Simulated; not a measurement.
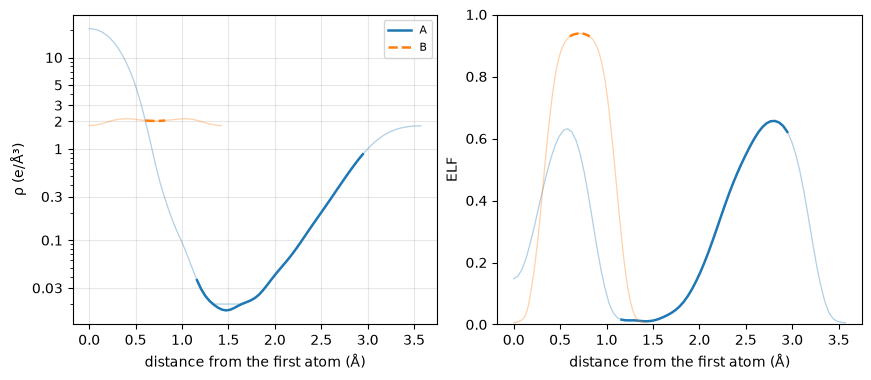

Figure 1: NaC$_{24}$ (slab). Valence charge density (pseudo) and ELF along straight lines between neighbouring atoms. Thin, pale parts lie inside the atomic spheres.

Computed without spin polarisation.

Level of theory: DFT PBE+D3(BJ), scalar-relativistic, plane waves, PAW.

Core electrons are frozen (PAW), and the valence fields are smoothed inside the atomic spheres.

```yaml
crystal:
  lattice:
    - [4.92996, 0.00000, 0.00000]
    - [-2.46498, 4.26947, 0.00000]
    - [0.00000, 0.00000, 25.73843]
  atoms:
    - { symbol: C, position: [0.00000, 0.00000, 0.33025] }
    - { symbol: C, position: [0.00000, 0.50000, 0.33025] }
    - { symbol: C, position: [0.50000, 0.00000, 0.33025] }
    - { symbol: C, position: [0.50000, 0.50000, 0.33025] }
    - { symbol: C, position: [0.16667, 0.33333, 0.33025] }
    - { symbol: C, position: [0.16667, 0.83333, 0.33025] }
    - { symbol: C, position: [0.66667, 0.33333, 0.33025] }
    - { symbol: C, position: [0.66667, 0.83333, 0.33025] }
    - { symbol: C, position: [0.00001, 0.00000, 0.46061] }
    - { symbol: C, position: [0.00001, 0.50000, 0.46061] }
    - { symbol: C, position: [0.50000, 0.00000, 0.46061] }
    - { symbol: C, position: [0.50000, 0.50000, 0.46061] }
    - { symbol: C, position: [0.33334, 0.16667, 0.46064] }
    - { symbol: C, position: [0.33334, 0.66667, 0.46064] }
    - { symbol: C, position: [0.83334, 0.16667, 0.46064] }
    - { symbol: C, position: [0.83334, 0.66667, 0.46064] }
    - { symbol: C, position: [0.00011, 0.00005, 0.59205] }
    - { symbol: C, position: [0.00001, 0.50001, 0.59225] }
    - { symbol: C, position: [0.49996, 0.00004, 0.59221] }
    - { symbol: C, position: [0.49996, 0.49992, 0.59221] }
    - { symbol: C, position: [0.16673, 0.33343, 0.59224] }
    - { symbol: C, position: [0.16673, 0.83330, 0.59224] }
    - { symbol: C, position: [0.66667, 0.33333, 0.59228] }
    - { symbol: C, position: [0.66657, 0.83329, 0.59210] }
    - { symbol: Na, position: [0.83924, 0.91960, 0.72827] }
```

Q: Which curve belongs to which contact (C–C and Na–C)? The first atom named is at distance zero.

A: Curve A: Na–C (3.57 Å): ρ is about 0.02 e/Å³ halfway, with its minimum of 0.02 e/Å³ about 1.5 Å from Na; the ELF is about 0.05 at the midpoint: no localised pair shows between them. Curve B: C–C (1.42 Å): the density is about 2 e/Å³ at the midpoint; the ELF peaks at about 0.95 between the atoms.

Run time: the PBE+D3(BJ) relaxation behind this (25 atoms in its input) took 56 s (wall time) on 4 threads of Arm Neoverse V2, with a peak memory of 1.5 GiB. Launch command: `dft run input.yaml --threads 4 --pin off --max-ram 10240MiB --backend cpu --events-out ev --progress --plain --runs-dir out`. The host was shared with other jobs. The program was a development build.
